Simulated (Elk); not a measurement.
Read the following structure.

Space group F-43m (No. 216). a = 6.564 Å, b = 6.564 Å, c = 6.564 Å, α = 90.00°, β = 90.00°, γ = 90.00°
```csv
atom,site,symmetry,x,y,z
Cd,4a,-43m,0.0000,0.0000,0.0000
Te,4c,-43m,0.2500,0.7500,0.7500
```

> Describe what this structure looks like.

Chemical formula CdTe. Space group: F-43m (No. 216). Lattice: face-centred cubic. It adopts the structure known as zinc blende (sphalerite type). One cell contains 4 Cd, 4 Te, 8 atoms in all. Around each Cd lie four Te in a tetrahedral arrangement at 2.84 Å. Each Te atom is coordinated by four Cd in a tetrahedral arrangement at 2.84 Å. The bonds build a three-dimensional framework.

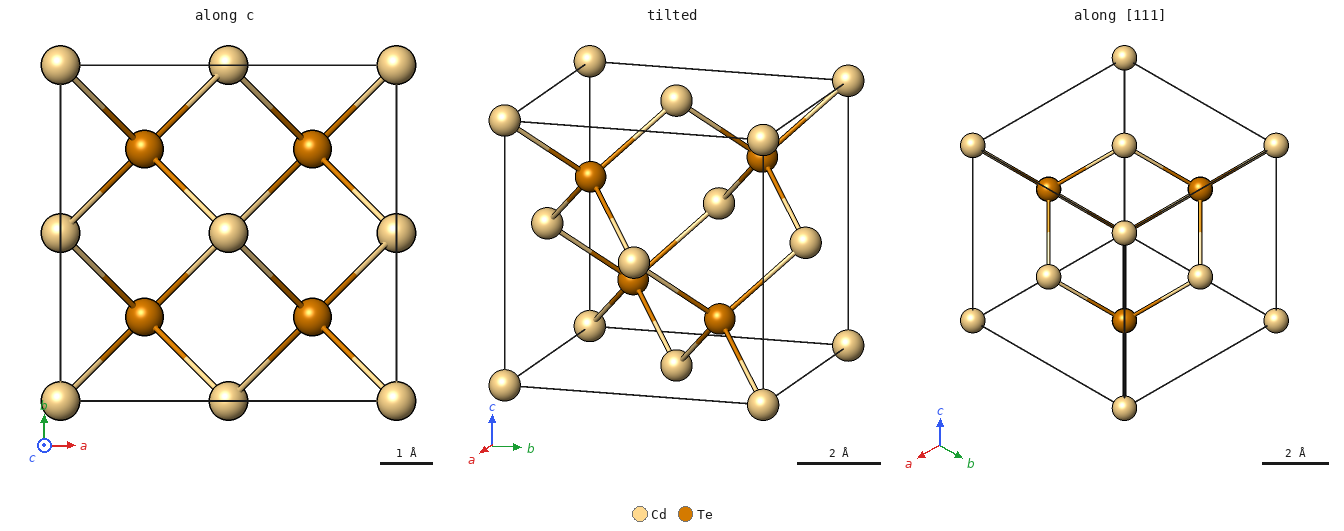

We look at a ball-and-stick model of the crystal along the c axis, slightly off an axis and along [111]. The box is the conventional unit cell; atoms on or close to its faces, edges and corners are drawn wherever they repeat.

Its origin is a structure listed in the Materials Project. Earlier steps of the study may have refined or changed the cell and positions. It went into a calculation with Elk.

Run time: a run of the Elk calculation behind this (2 atoms in its input) took 3.7 min of wall time on one thread of Arm Neoverse N1. The command was `OMP_NUM_THREADS=1 elk`. The host was shared with other jobs.
